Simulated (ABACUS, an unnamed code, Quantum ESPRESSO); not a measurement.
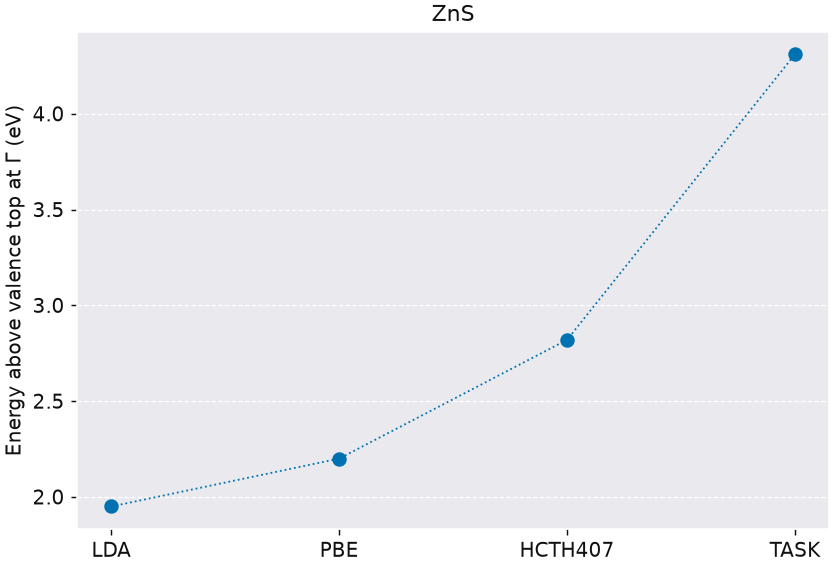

Lowest conduction level at Γ, counted from the valence-band top at Γ, by several methods on one cell of zincblende ZnS, space group F-43m, 2 atoms in the primitive cell; cubic a = 5.368 Å. All runs are without spin-orbit coupling and carry no moments.

```
 method      program  Γ (eV)
    LDA  unnamed LAPW    1.95
    PBE  unnamed LAPW    2.20
HCTH407       ABACUS    2.82
   TASK       ABACUS    4.31
```

Estimate the r2SCAN values. It was run as: r2SCAN, SG15 PBE 1.2, 7×7×7 k mesh, 952 eV cutoff, Fermi-Dirac smearing of 0.05 eV (Quantum ESPRESSO).

r2SCAN gives 2.71 eV at Γ, which is +0.51 eV from PBE at Γ.

How do the methods rank at Γ?

From low to high: LDA 1.95, PBE 2.20, r2SCAN 2.71, HCTH407 2.82, TASK 4.31 eV.

Settings. LDA: all-electron LAPW, 9×9×9 k mesh, Fermi-Dirac smearing of 0.05 eV (unnamed code). PBE: all-electron LAPW, 9×9×9 k mesh, Fermi-Dirac smearing of 0.05 eV (unnamed code). HCTH407: SPMS ONCV 1.0 PBE, 7×7×7 k mesh, 1143 eV cutoff, Fermi-Dirac smearing of 0.05 eV (ABACUS 3.10.1). TASK: SG15 ONCV 1.2 PBE, 6×6×6 k mesh, 1320 eV cutoff, Fermi-Dirac smearing of 0.05 eV (ABACUS).

These are five of the 7 methods that were run on this cell. The runs come from different programs and meshes, which adds differences of its own. LDA, GGA and most meta-GGA functionals understate gaps. r2SCAN, HCTH407 and TASK: the potentials were made for another functional.

Wall-clock times with 2 atoms in the input: PBE single point in the unnamed code, 12 s on one thread; LDA single point in the unnamed code, 27 s on one thread. The hosts were shared, and the unnamed code was a development build. The version of Quantum ESPRESSO was 7.5.
